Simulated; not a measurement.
InSe (space group R3m, No. 160): the end point of a relaxation with DFT, r2SCAN+rVV10, plane waves, PAW.

```cif
data_structure
_symmetry_space_group_name_H-M 'R3m:H'
_symmetry_Int_Tables_number 160
_cell_length_a 4.0211
_cell_length_b 4.0211
_cell_length_c 25.2320
_cell_angle_alpha 90.000
_cell_angle_beta 90.000
_cell_angle_gamma 120.000
_cell_volume 353.33
loop_
_atom_site_label
_atom_site_type_symbol
_atom_site_symmetry_multiplicity
_atom_site_Wyckoff_symbol
_atom_site_fract_x
_atom_site_fract_y
_atom_site_fract_z
_atom_site_occupancy
In1 In 3 a 0.66667 0.33333 0.33286 1
In2 In 3 a 0.66667 0.33333 0.22246 1
Se1 Se 3 a 0.33333 0.66667 0.04971 1
Se2 Se 3 a 0.00000 0.00000 0.17231 1
```

Describe the stacking along c, naming the columns A, B, C as they first turn up.

In(A) – Se(B) – Se(A) – In(C) – In(C) – Se(A) – Se(C) – In(B) – In(B) – Se(C) – Se(B) – In(A) (twelve layers in 25.23 Å).

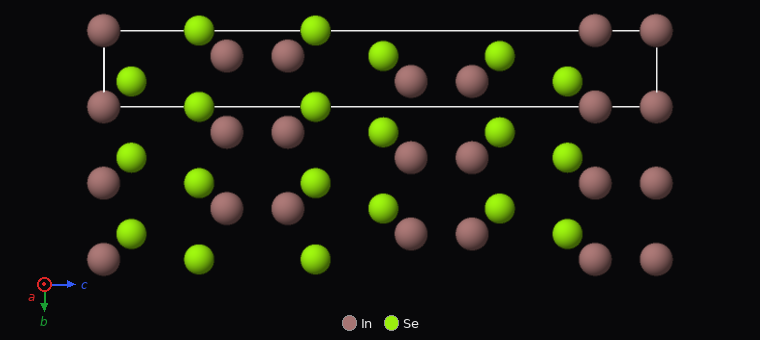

The picture looks along a close-packed row of the hexagonal mesh; c points to the right. Every atom sits on one of the three columns of the mesh; call them A, B, C in the order in which they first turn up. The sequence starts with the first layer at or above the cell's origin.

Cost: the r2SCAN+rVV10 relaxation behind this (4 atoms in its input) took 3.8 min on 2 threads (processor not recorded). The command was `dft run input.yaml --threads 2 --pin off --max-ram 2211MiB --backend cpu --events-out ev --progress --plain --runs-dir out`. The program was a development build.
